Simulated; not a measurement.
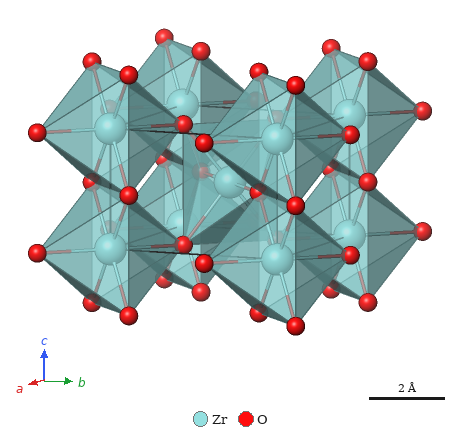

Reference structure: crystalline ZrO2 (built on the database structure type) at its r2SCAN-relaxed geometry. A polyhedral model of the cell of the calculation, seen slightly off an axis.

Level of theory: DFT, PBE, plane waves, PAW. (plane-wave cutoff 420 eV; k-point mesh 6 × 6 × 8; occupations fermi dirac; smearing width 0.02 eV; no spin polarisation)

Change: The cell is strained by +3.3 % along c and none across it (volume +3.3 %). The atoms were relaxed with r2SCAN under that strain, and this is a single point on that geometry.

What is the effect?

The energy rises by 10.8 meV per atom. Pressure: 3.1 GPa before, −4.4 GPa after. The principal stresses (compression positive) are −10.6 GPa along c and −1.4 GPa across it. The largest forces, 0.016 eV/Å, act on 4 O atoms of the calculation's cell. Near-neighbour distances before and after: O–Zr 2.106 → 2.114 to 2.143 Å. The space group stays P4_2/mnm (No. 136).

The changed structure in the same view:

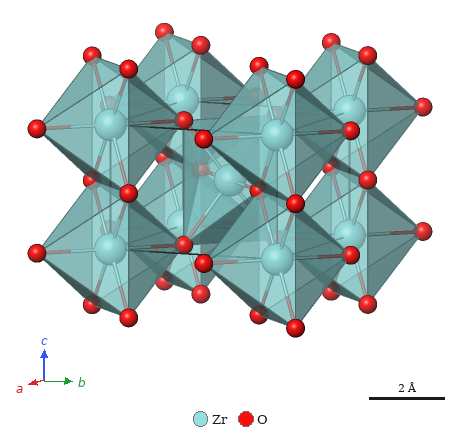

Of two timed runs behind this (PBE single point; inputs of 6 atoms), the shorter took 3.9 s of wall time and the longer 4.1 s, on 4 threads of Arm Neoverse N1. Launch command: `dft run input.yaml --threads 4 --pin off --max-ram 4608MiB --backend cpu --events-out ev --progress --plain --runs-dir out`. The hosts were shared, and the program was a development build.
